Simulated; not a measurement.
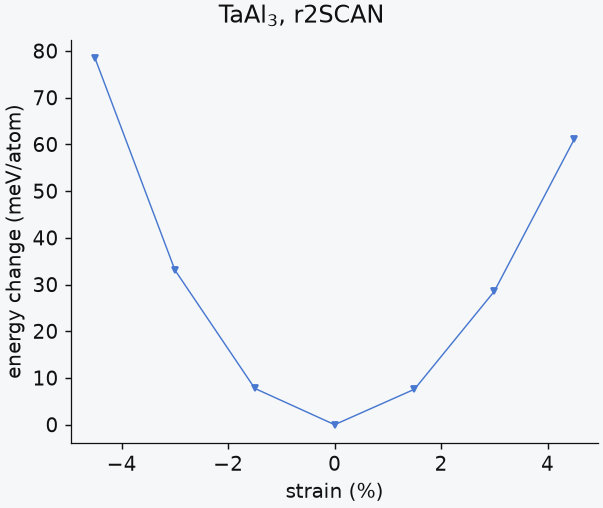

The figure shows the energy change against strain for TaAl₃, space group I4/mmm (No. 139).

The given structure:
```
CELL_PARAMETERS angstrom
3.83604 0.00000 0.00000
0.00000 3.83604 0.00000
0.00000 0.00000 8.50418
ATOMIC_POSITIONS crystal
Ta 0.50000 0.50000 0.00000
Ta 0.00000 0.00000 0.50000
Al 0.00000 0.00000 0.00000
Al 0.00000 0.50000 0.25000
Al 0.50000 0.00000 0.25000
Al 0.50000 0.50000 0.50000
Al 0.50000 0.00000 0.75000
Al 0.00000 0.50000 0.75000
```

How it was computed, with an electronic-structure code: energy, stress and cell of a relaxed crystal along a series of strains, atoms and what the cell freedom names relaxed within the symmetry; stress is positive in compression; plane waves with PAW datasets, Γ-centred k mesh; energies extrapolated to zero smearing. Level: r2SCAN, no spin polarisation.

```json
{"setting": "wave cutoff", "value": "500 eV"}
{"setting": "k mesh", "value": "10×10×4"}
{"setting": "occupations", "value": "Gaussian"}
{"setting": "smearing width", "value": "0.1 eV"}
{"setting": "strain kind", "value": "biaxial in the ab plane"}
{"setting": "cell freedom", "value": "length and tilt of c free"}
```

From this curve and the settings, what does the calculation give for the volume change, c/a and stress xx at the same points?

The volume change rises from −7.25 % at strain −4.5 % to 7.17 % at 4.5 %. The c/a falls from 2.3607 at strain −4.5 % to 2.0820 at 4.5 %. The stress xx falls from 19.72 GPa at strain −4.5 % to −12.55 GPa at 4.5 %, and changes sign near 0.0 %.

```tsv
strain (%)	volume change (%)	c/a	stress xx (GPa)
-4.5	-7.25	2.3607	19.72
-3.0	-4.83	2.3117	12.15
-1.5	-2.40	2.2641	5.58
0.0	0.00	2.2169	-0.07
1.5	2.43	2.1715	-4.93
3.0	4.81	2.1264	-9.06
4.5	7.17	2.0820	-12.55
```

Wall times with 8 atoms in the input: r2SCAN single point, 12 s; r2SCAN cell relaxation (6 runs), 51 to 67 s each. They ran on one thread of Intel Xeon 6975P-C (Granite Rapids). Launch command: `dft run input.yaml --threads 1 --pin off --max-ram 2560MiB --backend cpu --events-out ev --progress --plain --runs-dir out`. The times give a sense of scale, and aren't a controlled comparison. The hosts were shared with other jobs. The program was a development build.
